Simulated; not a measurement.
# Band-structure calculation of Ge (part 1 of 2)

Ge (P6₃/mmc, 4 atoms in the cell), computed with DFT, PBEsol, PAW with the program's default frozen-core files, scalar-relativistic, no spin polarisation.

The structure derives from a Materials Project entry. It belongs to a series of runs on one base structure; here: PAW files in place of LAPW. Figures and captions count atoms from 1; the log counts them from 0 in places.

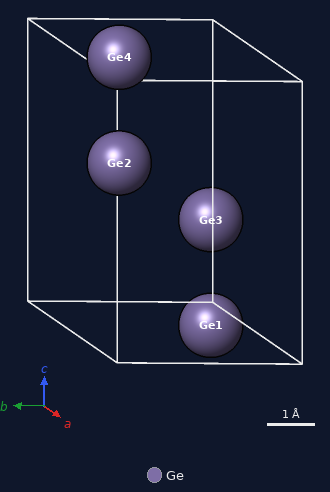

Figure 1. The structure as given in the input (spheres-only view of the cell of the calculation, seen at an oblique angle; atoms are numbered from 1 in the order of the input).

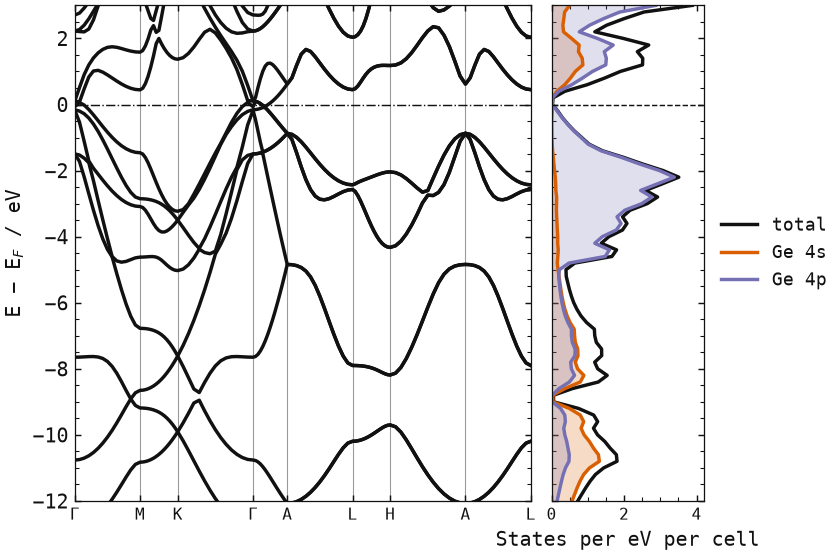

Figure 2. Band structure along Γ–M–K–Γ–A–L–H–A–L and density of states (projected on Löwdin-orthogonalised atomic shells), with energies from the Fermi level. Few states lie at the Fermi level: a semimetal, or a gap closed by the functional.

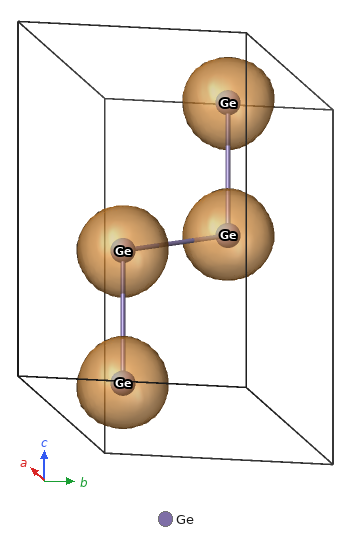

Figure 3. Isosurface of the valence charge density (pseudo) at 0.8 e/Å³ (orange), seen at an oblique angle. Sticks mark near contacts. The outline is the cell set on symmetry axes. At this value the density breaks into separate islands; it holds about 70 % of the electrons treated as valence (semicore included). It is pinched off along the Ge–Ge (2.45 Å) contacts. On the grid the lowest density along these lines, outside the cores, is 0.5 e/Å³ (Ge–Ge, 2.45 Å). In a PAW calculation such maps are meaningful between the atoms, not at the nuclei.

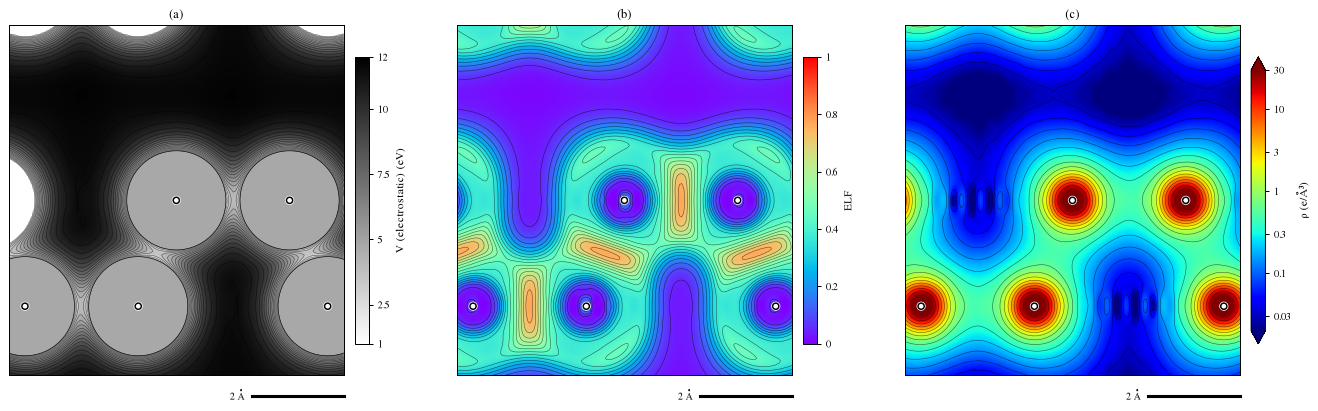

Figure 4. (a) electrostatic potential energy of an electron; (b) electron localisation function; (c) valence charge density (pseudo) on the (110) plane of the conventional cell. Circles mark the nuclei in the plane (Ge). Grey discs, where drawn, cover atomic cores. The density dies away to nearly zero in the voids. Outside the cores the potential energy rises away from the atoms and is highest about 2.6 Å from the nearest atoms; outside the discs it spans about 10 eV, and its zero is arbitrary.

These pictures come from the run below.

## The input
```yaml
crystal:
  lattice:
    - [3.9975858431, 0.0, 0.0]
    - [-1.9987929216, 3.462010894, 0.0]
    - [0.0, 0.0, 6.59937795]
  atoms:
    - { symbol: Ge, position: [0.6666666667, 0.3333333333, 0.06290125] }
    - { symbol: Ge, position: [0.3333333333, 0.6666666667, 0.56290125] }
    - { symbol: Ge, position: [0.6666666667, 0.3333333333, 0.43709875] }
    - { symbol: Ge, position: [0.3333333333, 0.6666666667, 0.93709875] }
kpoints:
  mp_grid: { grid: [11, 11, 6] }
  band_path:
    path:
      - [0.0, 0.0, 0.0]
      - [0.5, 0.0, 0.0]
      - [0.3333333333, 0.3333333333, 0.0]
      - [0.0, 0.0, 0.0]
      - [0.0, 0.0, 0.5]
      - [0.5, 0.0, 0.5]
      - [0.3333333333, 0.3333333333, 0.5]
      - [0.0, 0.0, 0.5]
      - [0.5, 0.0, 0.5]
    npoints: 14
scf:
  occupations: { method: fermi_dirac, width: 0.05 }
hamiltonian:
  xc: pbesol
  pseudopotentials: { kind: paw }
output:
  forces: true
  stress: true
  eigenvalues: true
  efg: { contact_densities: true }
  populations: true
  bader: true
  dos: { projected: true, de: 0.2, e_range: [-14, 8] }
  write_density: true
  write_potential: true
  elf: true
  volumetric_format: npy
```

Launch command:
```bash
dft run input.yaml --threads 1 --pin off --max-ram 6144MiB --backend cpu --events-out ev --progress --plain --runs-dir out
```

## Log
```
Engine: dft, aarch64-unknown-linux-gnu
Pseudopotentials: kind: paw
Pseudopotential: Ge, paw, valence charge 14, recommended cutoff 420 eV (normal), Ge.paw
Functional definition: PBEsol
  exchange = pbesol_x
  correlation = pbesol_c
Crystal: 4 atoms, lattice volume = 91.333 Å³
Basis set: ecut = 420 eV, 1763 PW (Γ), exchange–correlation on 54×54×90 points (8 copies of the dense FFT grid, shifted against one another)
Bands: 34, of which v1, the nominal top of the filled ones, is band 28 counted from 1 (27 counted from 0)
Symmetry: 24 space group operations
Space group: P63/mmc (ITA 194), of the structure as read, at distance tolerance 4.5e-5 Å
k-points: 64 of 726
Non-local potential: Ge, projectors of the file, l = 0: 2, l = 1: 2, l = 2: 3, l = 3: 1
PAW form: soft (Blöchl's): semilocal exchange-correlation on the pseudo side does not see the compensation charge
PAW frozen core: Ge, regenerated for the run's functional, and the local potential with it (the file was generated under x = pbe(κ = 0.804, μ = 0.2195149727645171), c = pbe(β = 0.06672455060314922))
PAW one-centre angular grid: Ge, 590 points (default); XC on 64 Gauss nodes
Initial density: superposition of atomic densities (neutral atoms: chi_scale 0, normalization atom), corrected by the library's trained network
Initial wavefunctions: pseudopotential atomic-orbital guess
Functional: x = pbesol(κ = 0.804, μ = 0.12345679012345678), c = pbesol(β = 0.046)
SCF iter   1: F=—  HF=-17013.926611 eV  |F-HF|=—  |Δ(HF+E_count)|=         —  Δρ=2.27e-3  dr2=5.52e-3  ethr=1.77e-3  ⟨swp⟩=6.1  Hψ=8381  notcnv=0
preconditioner: auto → Resta (q_TF=auto, 2.515 Å⁻¹)  ε∞=2.7  [insulator: Δε(μ)=0.157 eV  Ē_g=22.478 eV  σ=0.050 eV  W_gap=0.63  n_scr=22 (ndim 8)  ℏωp=29.1 eV  f_vac=0.070  D(μ)=0.14/eV (n_scr^D=0)  ε∞_Penn≈2.7]
SCF iter   2: F=—  HF=-17013.923135 eV  |F-HF|=—  |Δ(HF+E_count)|=   3.48e-3  Δρ=1.43e-3  dr2=2.01e-3  ethr=9.86e-6  ⟨swp⟩=2.0  Hψ=4462  notcnv=0  defer=1
SCF iter   3: F=—  HF=-17013.923269 eV  |F-HF|=—  |Δ(HF+E_count)|=   1.34e-4  Δρ=7.00e-4  dr2=2.03e-4  ethr=3.59e-6  ⟨swp⟩=2.0  Hψ=3914  notcnv=0  defer=1
SCF iter   4: F=—  HF=-17013.922987 eV  |F-HF|=—  |Δ(HF+E_count)|=   2.82e-4  Δρ=1.97e-4  dr2=2.44e-5  ethr=3.62e-7  ⟨swp⟩=2.0  Hψ=3914  notcnv=0  defer=1
SCF iter   5: F=—  HF=-17013.922933 eV  |F-HF|=—  |Δ(HF+E_count)|=   5.34e-5  Δρ=1.19e-4  dr2=6.14e-6  ethr=4.35e-8  ⟨swp⟩=2.0  Hψ=2449  notcnv=0  defer=1
SCF iter   6: F=—  HF=-17013.922931 eV  |F-HF|=—  |Δ(HF+E_count)|=   2.09e-6  Δρ=2.28e-5  dr2=2.31e-7  ethr=1.10e-8  ⟨swp⟩=2.0  Hψ=3860  notcnv=0  defer=1
SCF iter   7: F=-17013.922931 eV  HF=-17013.922931 eV  |F-HF|=1.09e-9  |Δ(HF+E_count)|=   2.09e-7  Δρ=1.14e-6  dr2=1.17e-9  ethr=1.79e-10  ⟨swp⟩=9.6  Hψ=14543  notcnv=0
SCF 1 converged in 7 iterations: F = -17013.922931 eV  dr2 = 1.17e-9
  greatest PAW one-centre occupation: 0.998 electrons in one spin orbital (limit 2), on the Ge atom at site 3 (counted from 0), in its partial waves of l = 2
NSCF: frozen V_eff on 113 k-points
SCF converged after 7 iterations
Free energy (F): -17013.922931 eV
Harris-Foulkes:  -17013.922931 eV  (|F-HF|=1.09e-9)
Internal energy: -17013.921691 eV  (E = F + TS)
E sigma→0 (E₀):  -17013.922311 eV
Entropy (-TS):   -0.001240 eV (-0.310 meV/atom)
Fermi energy:    8.394164 eV
--- Per-component energies (eV) ---
  E_band       = -610.612958
  E_kinetic    = 446.037635
  E_local      = -9927.353965  (includes V_loc(G=0)·N_el)
  E_nonlocal   = 1680.697772
  E_hartree    = 4351.172187
  E_xc         = -299.756594
  E_vxc        = -258.785771  (∫ρ·V_xc dr)
  E_paw        = -7916.666322  (= ΣΔE_a)
  E_vpaw       = -1253.556667  (= ΣTr[D̂ρ^β])
  E_aug_tail   = 0.001418  (compensation charges beyond the density's cutoff)
  E_ewald      = -5351.725568
  E_core_change = 3.671745  (= ΣΔE_core)
  E_smearing   = -0.001240  (= −TS)
  E_closure    = 0.000000  (closes the sum)
  Σ components = -17013.922931   (vs F -17013.922931, Δ=0.00e0)
--- Forces (eV/Å), atoms counted from 1 ---
  atom   1  Ge    -0.00000000     0.00000000     0.00003883
  atom   2  Ge     0.00000000    -0.00000000     0.00003883
  atom   3  Ge    -0.00000000     0.00000000    -0.00003883
  atom   4  Ge     0.00000000    -0.00000000    -0.00003883
  max |Σ_I F_I| component: 3.24e-17 eV/Å
--- Stress (GPa, compression-positive) ---
       -0.009825      -0.000000       0.000000
       -0.000000      -0.009825       0.000000
        0.000000       0.000000      -0.131489
  P = ⅓ Tr σ = -0.0504 GPa (-0.504 kbar)
--- PAW observables at the nuclei: V_zz in 10²¹ V/m², potentials from the cell's mean, atoms counted from 1 ---
  atom   1  Ge V_zz =    +0.784116   η = 0.0000   by run symmetry: allowed
            electrostatic potential = -4321.240916 V   contact ρ = 209849.065901 e/Å³
  atom   2  Ge V_zz =    +0.784116   η = 0.0000   by run symmetry: allowed
            electrostatic potential = -4321.240916 V   contact ρ = 209849.065901 e/Å³
  atom   3  Ge V_zz =    +0.784116   η = 0.0000   by run symmetry: allowed
            electrostatic potential = -4321.240916 V   contact ρ = 209849.065901 e/Å³
  atom   4  Ge V_zz =    +0.784116   η = 0.0000   by run symmetry: allowed
            electrostatic potential = -4321.240916 V   contact ρ = 209849.065901 e/Å³
--- Band table (eV; the first three rows and the last of 64) ---
  k-point 0: bands = ["-16.5097", "-16.5097", "-16.4716", "-16.4716", "-16.4713", "-16.4582", "-16.4459", "-16.4459", "-16.3938", "-16.3938", "-16.2696", "-16.2696", "-16.2562", "-16.2403", "-16.2363", "-16.2363", "-16.2184", "-16.2184", "-16.1886", "-16.1886", "-4.4146", "-2.3683", "0.7449", "6.8980", "6.8980", "8.2202", "8.2364", "8.3285", "8.5009", "8.5009", "10.6168", "10.6168", "11.1044", "12.9069"]
  k-point 1: bands = ["-16.5078", "-16.5078", "-16.4760", "-16.4760", "-16.4702", "-16.4588", "-16.4411", "-16.4411", "-16.3974", "-16.3974", "-16.2669", "-16.2669", "-16.2555", "-16.2417", "-16.2386", "-16.2386", "-16.2158", "-16.2158", "-16.1904", "-16.1904", "-4.3310", "-2.6346", "1.1803", "6.6708", "6.9717", "6.9717", "8.3228", "8.3228", "8.3264", "9.5153", "10.7948", "10.7948", "11.1854", "12.7120"]
  k-point 2: bands = ["-16.5024", "-16.5024", "-16.4849", "-16.4849", "-16.4671", "-16.4605", "-16.4308", "-16.4308", "-16.4066", "-16.4066", "-16.2602", "-16.2602", "-16.2532", "-16.2453", "-16.2443", "-16.2443", "-16.2096", "-16.2096", "-16.1952", "-16.1952", "-4.0832", "-3.1670", "2.2150", "5.0648", "7.1869", "7.1869", "7.9336", "7.9336", "8.5921", "9.4984", "11.2083", "11.2083", "12.2538", "12.2538"]
  k-point 63: bands = ["-16.5246", "-16.5246", "-16.5021", "-16.5021", "-16.4369", "-16.4369", "-16.3740", "-16.3740", "-16.3561", "-16.3561", "-16.3228", "-16.3228", "-16.2941", "-16.2941", "-16.2650", "-16.2650", "-16.1917", "-16.1917", "-16.1672", "-16.1672", "-1.3731", "-1.3731", "0.2652", "0.2652", "4.1568", "4.1568", "6.3257", "6.3257", "9.5794", "9.5794", "12.4973", "12.4973", "13.4748", "13.4748"]
--- Löwdin populations: 4 sites ---
  site symbol       q [e]
     0     Ge     13.9809
     1     Ge     13.9809
     2     Ge     13.9809
     3     Ge     13.9809
  spilling = 0.001361 (of n_electrons = 56.000000)
--- Bader charges: 4 sites ---
  site symbol  charge [e]  shift [e]
     0     Ge      0.0000     0.0000
     1     Ge      0.0000     0.0000
     2     Ge      0.0000     0.0000
     3     Ge      0.0000     0.0000
  estimated error of the sums over rays = 6.0e-5 e
```

## File bader_charges.tsv
```
# site	symbol	x_ang	y_ang	z_ang	partial_charge_e	electrons	volume_ang3	relative_density_drop	shared_charge_e	partial_wave_shift_e
# quadrature_error_electrons = 6.0e-5
0	Ge	1.9988	1.1540	0.4151	0.00000	32.00000	22.83	-	0.00000	0.00000
1	Ge	0.0000	2.3080	3.7148	0.00000	32.00000	22.83	-	0.00000	0.00000
2	Ge	1.9988	1.1540	2.8846	0.00000	32.00000	22.83	-	0.00000	0.00000
3	Ge	0.0000	2.3080	6.1843	0.00000	32.00000	22.83	-	0.00000	0.00000
```

The run behind this (4 atoms in its input) took 57 s of wall time on one thread of Arm Neoverse V2, with a peak memory of 0.49 GiB. The host was shared, and the program was a development build.
